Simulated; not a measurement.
**What a change does: single-point calculation on FeO**

System: FeO (Fm-3m, 2 atoms in the cell).
Method of the first run: DFT PBE+U, scalar-relativistic, plane waves, PAW, Ueff = 4 eV on Fe d, spin-polarised.

The structure derives from an entry of the Crystallography Open Database. Text and figures count atoms from 1; the logs count them from 0 in places.

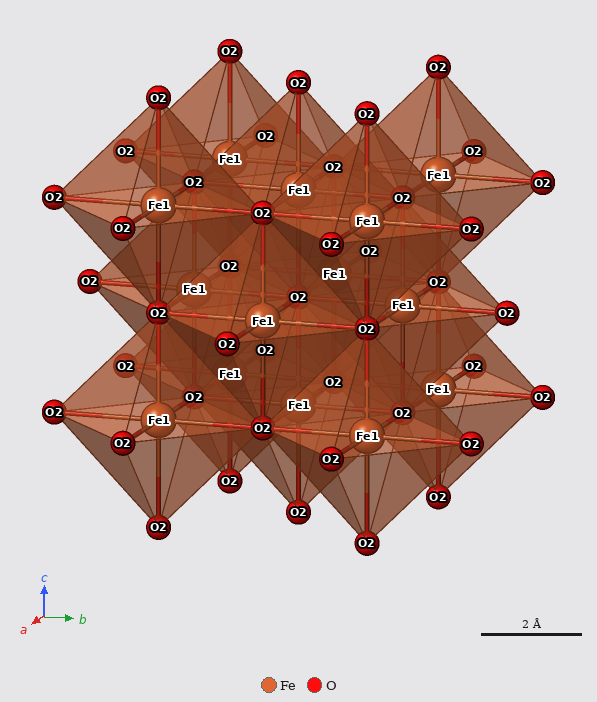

Figure 1. The structure (polyhedral view of the cell 4 times as large as that of the calculation, set on its symmetry axes, seen slightly off an axis; polyhedra are completed across the faces of the cell; atoms are numbered from 1 in the order of the input).

### The input, the first run
```yaml
crystal:
  lattice:
    - [0.0, 2.2104477791, 2.2104477791]
    - [2.2104477791, 0.0, 2.2104477791]
    - [2.2104477791, 2.2104477791, 0.0]
  atoms:
    - { symbol: Fe, position: [0.0, 0.0, 0.0], spin: 3.83 }
    - { symbol: O, position: [0.5, 0.5, 0.5] }
basis:
  ecutwfc: 420
  ecutrho_ratio: 4
kpoints:
  mp_grid: { grid: [10, 10, 10] }
hamiltonian:
  xc: pbe
  hubbard:
    sites:
      - { species: Fe, l: d, u_eff: 4.0, starting_ns: start.occupation_matrices }
    ns_hold: { iters: 6 }
scf:
  occupations: { method: gaussian, width: 0.05 }
  lower_state_search: "off"
output:
  forces: true
  stress: true
  eigenvalues: true
  populations: true
  hubbard: { sites: [{ species: Fe, l: d }] }
magnetization:
  spin_polarized: true
```

Launched with:
```bash
dft run input.yaml --threads 2 --pin off --max-ram 5120MiB --backend cpu --events-out ev --progress --plain --runs-dir out
```

Hardware: 2 threads of AMD EPYC (Zen 5), 16 GiB of memory available, shared host.

### Output, shortened to warnings, some set-up lines, iterations and results (the first run)
```
Warning: crystal.symmetry: narrowed to the stabiliser of the occupation matrices — unitary ops 48 → 12; lowered by the specified shell (site 0, l: d); largest admitted image defect 1.1e-15, smallest excluded 6.1e-1 — at a splitting's scale: the group the occupation matrices' own texture admits
Basis set: ecut = 420 eV, 411 PW (Γ), exchange–correlation on 48×48×48 points (8 copies of the dense FFT grid, shifted against one another)
Symmetry: 12 space group operations
k-points: 116 of 1000
Initial density: superposition of atomic densities (chi_scale 0.1, normalization cell, long waves kept (reshape's long-wave potential 0.00 eV rms))
[...]
SCF iter   1: F=—  HF=-5046.478507 eV  |F-HF|=—  |Δ(HF+E_count)|=         —  Δρ=1.25e-1 (↑7.82e-2 ↓1.25e-1)  dr2=4.76e0  dr2_m=5.26e-1  M=4.000 μB ∫|m|=4.001 μB  β_m=1.00  …
SCF iter   2: F=—  HF=-5045.830665 eV  |F-HF|=—  |Δ(HF+E_count)|=   6.48e-1  Δρ=5.21e-2 (↑3.82e-2 ↓5.21e-2)  dr2=7.31e-1  dr2_m=8.77e-2  M=4.000 μB ∫|m|=4.008 μB  β_m=1.00  …
SCF iter   3: F=—  HF=-5045.821675 eV  |F-HF|=—  |Δ(HF+E_count)|=   8.99e-3  Δρ=2.58e-2 (↑2.58e-2 ↓2.31e-2)  dr2=1.35e-1  dr2_m=8.16e-4  M=4.000 μB ∫|m|=4.008 μB  β_m=1.00  …
SCF iter   4: F=—  HF=-5045.904801 eV  |F-HF|=—  |Δ(HF+E_count)|=   8.31e-2  Δρ=1.12e-2 (↑1.12e-2 ↓9.61e-3)  dr2=2.47e-2  dr2_m=2.93e-4  M=4.000 μB ∫|m|=4.007 μB  β_m=1.00  …
SCF iter   5: F=—  HF=-5045.956727 eV  |F-HF|=—  |Δ(HF+E_count)|=   5.19e-2  Δρ=2.91e-3 (↑2.10e-3 ↓2.91e-3)  dr2=4.16e-3  dr2_m=8.80e-5  M=4.000 μB ∫|m|=4.007 μB  β_m=1.00  …
[... 5 lines ...]
SCF iter  11: F=—  HF=-5046.001807 eV  |F-HF|=—  |Δ(HF+E_count)|=   1.56e-5  Δρ=1.22e-4 (↑8.20e-5 ↓1.22e-4)  dr2=2.06e-6  dr2_m=1.31e-6  M=4.000 μB ∫|m|=4.006 μB  β_m=0.62  …
SCF iter  12: F=—  HF=-5046.001808 eV  |F-HF|=—  |Δ(HF+E_count)|=   9.68e-7  Δρ=4.57e-5 (↑2.60e-5 ↓4.57e-5)  dr2=8.44e-8  dr2_m=2.32e-7  M=4.000 μB ∫|m|=4.006 μB  β_m=0.81  …
SCF iter  13: F=—  HF=-5046.001808 eV  |F-HF|=—  |Δ(HF+E_count)|=   4.13e-7  Δρ=3.12e-5 (↑3.12e-5 ↓1.45e-5)  dr2=2.51e-7  dr2_m=1.91e-8  M=4.000 μB ∫|m|=4.006 μB  β_m=0.61  …
SCF iter  14: F=-5046.001808 eV  HF=-5046.001808 eV  |F-HF|=9.99e-10  |Δ(HF+E_count)|=   9.00e-8  Δρ=3.73e-6 (↑3.73e-6 ↓2.57e-6)  dr2=5.01e-10  dr2_m=1.82e-9  M=4.000 μB …
SCF 1 converged in 14 iterations: F = -5046.001808 eV  dr2 = 5.01e-10
SCF converged after 14 iterations
Magnetization: 4.0000 μB (13.0000 up, 9.0000 down)
Absolute magnetization: 4.0053 μB (∫|ρ↑−ρ↓|, with the PAW one-centre terms)
Spin contamination: 0.0055 ħ² per cell (⟨S²⟩ above its minimum at these occupations)
Per-site moments (μB) at R_I (Å): [(3.521586955784691, 0.9118097088787499), (0.18689075344806075, 0.9118097088787499)]
Free energy (F): -5046.001808 eV
Harris-Foulkes:  -5046.001808 eV  (|F-HF|=9.99e-10)
Internal energy: -5046.001808 eV  (E = F + TS)
E sigma→0 (E₀):  -5046.001808 eV
Fermi energy:    12.512081 eV
--- Per-component energies (eV) ---
  E_band       = -304.200495
  E_kinetic    = 512.501121
  E_local      = -2699.540622  (includes V_loc(G=0)·N_el)
  E_nonlocal   = 281.101542
  E_hartree    = 1097.891465
  E_xc         = -187.247612
  E_vxc        = -239.996114  (∫ρ·V_xc dr)
  E_hubbard    = 0.591932  (on-site DFT+U / exact-exchange correction)
  E_vhub       = -11.312424  (the Hubbard potential's part of the band-sum identity)
  E_paw        = -1530.233473  (= ΣΔE_a)
  E_vpaw       = -342.741960  (= ΣTr[D̂ρ^β])
  E_aug_tail   = 0.003658  (compensation charges beyond the density's cutoff)
  E_ewald      = -2521.069819
  E_smearing   = -0.000000  (= −TS)
  E_closure    = 0.000000  (closes the sum)
  Σ components = -5046.001808   (vs F -5046.001808, Δ=0.00e0)
--- Specified on-site occupations, and those of the state reported ---
  electrons in the specified blocks: 6.2682 specified, 6.2481 found
  site 0 (l=d) ↓: largest change of an orbital's occupation 0.0083; electrons 1.2805 specified, 1.2590 found; spectral distance 0.0164
  site 0 (l=d) ↑: largest change of an orbital's occupation 0.0005; electrons 4.9877 specified, 4.9891 found; spectral distance 0.0007
--- Forces (eV/Å), atoms counted from 1 ---
  atom   1  Fe    -0.00000000     0.00000000     0.00000000
  atom   2  O      0.00000000     0.00000000     0.00000000
  max |Σ_I F_I| component: 1.29e-29 eV/Å
--- Stress (GPa, compression-positive) ---
       -1.639404      -2.133595      -2.133595
       -2.133595      -1.639404      -2.133595
       -2.133595      -2.133595      -1.639404
  P = ⅓ Tr σ = -1.6394 GPa (-16.394 kbar)
Occupation matrices written to [file]
--- Löwdin populations: 2 sites ---
  site symbol       q [e]    m [muB]
     0     Fe     14.7805     3.7380
     1      O      7.0905     0.2522
  spilling = 0.005860 (of n_electrons = 22.000000)
--- Occupation matrices: 1 shell (run DFT+U table (all-electron-ortho-atomic); ε = 4.22e-4) ---
  Fe0 d_3D: site group Oh (m-3m)
  Fe0 d_3D up     Tr n = 4.9891  λ = 0.996 0.996 0.998 1.000 1.000  [2× z2 0.50 (Eg 1.00) Eg(1.00) | xz 0.33 (T2g 1.00) T2g(1.00) | 2× xz 0.33 (T2g 1.00) T2g(1.00)]
[...]
```

The input of the second run differs as follows (lines with − go, lines with + come):
```diff
-    - [0.0, 2.2104477791, 2.2104477791]
-    - [2.2104477791, 0.0, 2.2104477791]
-    - [2.2104477791, 2.2104477791, 0.0]
+    - [0.0, 2.2025485815, 2.2025485815]
+    - [2.2025485815, 0.0, 2.2025485815]
+    - [2.2025485815, 2.2025485815, 0.0]
-    - { symbol: Fe, position: [0.0, 0.0, 0.0], spin: 3.83 }
+    - { symbol: Fe, position: [0.0, 0.0, 0.0], spin: 3.87 }
```

Predict how the results change.

With the same functional and potentials, the second run lies 0.6 meV per atom lower. The gap on the mesh goes from 0.73 to 0.77 eV. The pressure goes from −1.64 to 0.01 GPa. The volume per atom goes from 10.80 to 10.69 Å³. The number of SCF iterations is the same.

### Output, shortened to warnings, some set-up lines, iterations and results (the second run)
```
Warning: crystal.symmetry: narrowed to the stabiliser of the occupation matrices — unitary ops 48 → 12; lowered by the specified shell (site 0, l: d); largest admitted image defect 1.2e-15, smallest excluded 6.2e-1 — at a splitting's scale: the group the occupation matrices' own texture admits
Basis set: ecut = 420 eV, 411 PW (Γ), exchange–correlation on 48×48×48 points (8 copies of the dense FFT grid, shifted against one another)
Symmetry: 12 space group operations
k-points: 116 of 1000
Initial density: superposition of atomic densities (chi_scale 0.1, normalization cell, long waves kept (reshape's long-wave potential 0.00 eV rms))
[...]
SCF iter   1: F=—  HF=-5046.460643 eV  |F-HF|=—  |Δ(HF+E_count)|=         —  Δρ=1.26e-1 (↑7.54e-2 ↓1.26e-1)  dr2=4.59e0  dr2_m=5.17e-1  M=4.000 μB ∫|m|=4.001 μB  β_m=1.00  …
SCF iter   2: F=—  HF=-5045.832369 eV  |F-HF|=—  |Δ(HF+E_count)|=   6.28e-1  Δρ=5.03e-2 (↑3.83e-2 ↓5.03e-2)  dr2=6.81e-1  dr2_m=7.92e-2  M=4.000 μB ∫|m|=4.008 μB  β_m=1.00  …
SCF iter   3: F=—  HF=-5045.831719 eV  |F-HF|=—  |Δ(HF+E_count)|=   6.50e-4  Δρ=2.58e-2 (↑2.58e-2 ↓2.30e-2)  dr2=1.33e-1  dr2_m=8.33e-4  M=4.000 μB ∫|m|=4.008 μB  β_m=1.00  …
SCF iter   4: F=—  HF=-5045.910835 eV  |F-HF|=—  |Δ(HF+E_count)|=   7.91e-2  Δρ=1.11e-2 (↑1.11e-2 ↓9.45e-3)  dr2=2.32e-2  dr2_m=2.90e-4  M=4.000 μB ∫|m|=4.007 μB  β_m=1.00  …
SCF iter   5: F=—  HF=-5045.960592 eV  |F-HF|=—  |Δ(HF+E_count)|=   4.98e-2  Δρ=2.75e-3 (↑2.03e-3 ↓2.75e-3)  dr2=3.72e-3  dr2_m=7.46e-5  M=4.000 μB ∫|m|=4.007 μB  β_m=1.00  …
[... 5 lines ...]
SCF iter  11: F=—  HF=-5046.002960 eV  |F-HF|=—  |Δ(HF+E_count)|=   6.15e-6  Δρ=1.71e-4 (↑5.80e-5 ↓1.71e-4)  dr2=5.75e-6  dr2_m=1.56e-6  M=4.000 μB ∫|m|=4.006 μB  β_m=0.57  …
SCF iter  12: F=—  HF=-5046.002960 eV  |F-HF|=—  |Δ(HF+E_count)|=   4.96e-7  Δρ=6.15e-5 (↑2.67e-5 ↓6.15e-5)  dr2=2.87e-7  dr2_m=3.40e-7  M=4.000 μB ∫|m|=4.006 μB  β_m=0.77  …
SCF iter  13: F=—  HF=-5046.002960 eV  |F-HF|=—  |Δ(HF+E_count)|=   3.03e-7  Δρ=3.36e-5 (↑3.36e-5 ↓2.79e-5)  dr2=3.79e-7  dr2_m=4.78e-8  M=4.000 μB ∫|m|=4.006 μB  β_m=0.60  …
SCF iter  14: F=-5046.002960 eV  HF=-5046.002960 eV  |F-HF|=3.36e-9  |Δ(HF+E_count)|=   1.17e-7  Δρ=4.19e-6 (↑3.30e-6 ↓4.19e-6)  dr2=4.42e-9  dr2_m=1.27e-9  M=4.000 μB …
SCF 1 converged in 14 iterations: F = -5046.002960 eV  dr2 = 4.42e-9
SCF converged after 14 iterations
Magnetization: 4.0000 μB (13.0000 up, 9.0000 down)
Absolute magnetization: 4.0053 μB (∫|ρ↑−ρ↓|, with the PAW one-centre terms)
Spin contamination: 0.0055 ħ² per cell (⟨S²⟩ above its minimum at these occupations)
Per-site moments (μB) at R_I (Å): [(3.5161516394567003, 0.90855128986875), (0.18988749026680762, 0.90855128986875)]
Free energy (F): -5046.002960 eV
Harris-Foulkes:  -5046.002960 eV  (|F-HF|=3.36e-9)
Internal energy: -5046.002960 eV  (E = F + TS)
E sigma→0 (E₀):  -5046.002960 eV
Fermi energy:    12.741279 eV
--- Per-component energies (eV) ---
  E_band       = -300.293158
  E_kinetic    = 512.895980
  E_local      = -2685.684559  (includes V_loc(G=0)·N_el)
  E_nonlocal   = 281.133250
  E_hartree    = 1092.793675
  E_xc         = -187.368714
  E_vxc        = -240.164409  (∫ρ·V_xc dr)
  E_hubbard    = 0.600690  (on-site DFT+U / exact-exchange correction)
  E_vhub       = -11.300378  (the Hubbard potential's part of the band-sum identity)
  E_paw        = -1530.265569  (= ΣΔE_a)
  E_vpaw       = -342.766651  (= ΣTr[D̂ρ^β])
  E_aug_tail   = 0.003645  (compensation charges beyond the density's cutoff)
  E_ewald      = -2530.111358
  E_smearing   = -0.000000  (= −TS)
  E_closure    = -0.000000  (closes the sum)
  Σ components = -5046.002960   (vs F -5046.002960, Δ=0.00e0)
--- Specified on-site occupations, and those of the state reported ---
  electrons in the specified blocks: 6.2481 specified, 6.2509 found
  site 0 (l=d) ↓: largest change of an orbital's occupation 0.0011; electrons 1.2590 specified, 1.2619 found; spectral distance 0.0022
  site 0 (l=d) ↑: largest change of an orbital's occupation 0.0001; electrons 4.9891 specified, 4.9889 found; spectral distance 0.0001
--- Forces (eV/Å), atoms counted from 1 ---
  atom   1  Fe    -0.00000000    -0.00000000    -0.00000000
  atom   2  O      0.00000000     0.00000000     0.00000000
  max |Σ_I F_I| component: 1.35e-29 eV/Å
--- Stress (GPa, compression-positive) ---
        0.010415      -2.172090      -2.172090
       -2.172090       0.010415      -2.172090
       -2.172090      -2.172090       0.010415
  P = ⅓ Tr σ = 0.0104 GPa (0.104 kbar)
Occupation matrices written to [file]
--- Löwdin populations: 2 sites ---
  site symbol       q [e]    m [muB]
     0     Fe     14.7823     3.7337
     1      O      7.0895     0.2567
  spilling = 0.005827 (of n_electrons = 22.000000)
--- Occupation matrices: 1 shell (run DFT+U table (all-electron-ortho-atomic); ε = 7.47e-4) ---
  Fe0 d_3D: site group Oh (m-3m)
  Fe0 d_3D up     Tr n = 4.9889  λ = 0.996 0.996 0.998 0.999 0.999  [2× z2 0.50 (Eg 1.00) Eg(1.00) | xz 0.33 (T2g 1.00) T2g(1.00) | 2× xz 0.33 (T2g 1.00) T2g(1.00)]
[...]
```

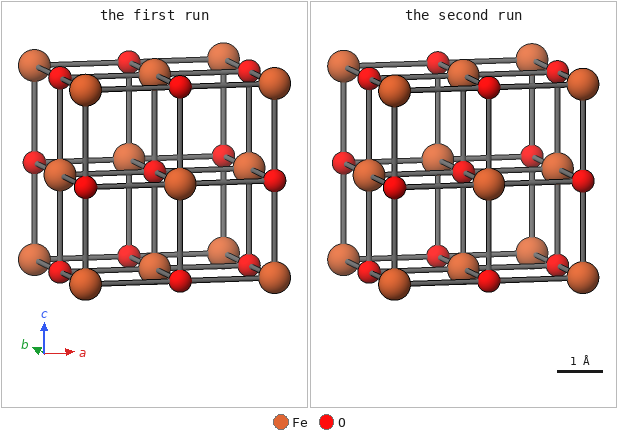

Figure 2. The two input geometries at one scale (ball-and-stick view of the cell 4 times as large as that of the calculation, set on its symmetry axes, seen slightly off an axis). The atoms keep their places relative to the cell (all moves are under 0.005 Å). Cell: a = b = c 4.421 → 4.405 Å (−0.4 %). Volume −1.1 %. Among the contacts that change: Fe–O 2.210 → 2.203 Å.

### The two runs side by side

| quantity | the first run | the second run |
| --- | --- | --- |
| outcome | converged | converged |
| free energy per atom (eV) | −2523.0009 | −2523.0015 |
| gap on the mesh (eV) | 0.73 | 0.77 |
| net moment of the cell (μB) | 4.00 | 4.00 |
| absolute moment of the cell (μB) | 4.01 | 4.01 |
| pressure (GPa) | −1.64 | 0.01 |
| volume per atom (Å³) | 10.80 | 10.69 |
| largest force (eV/Å) | 0.000 | 0.000 |
| SCF iterations | 14 | 14 |
| irreducible k-points | 116 | 116 |
| plane waves at Γ | 411 | 411 |
| wall time (shared host) | 2.1 s | 2 s |

For both runs: Warnings: the occupation matrices lower the symmetry.
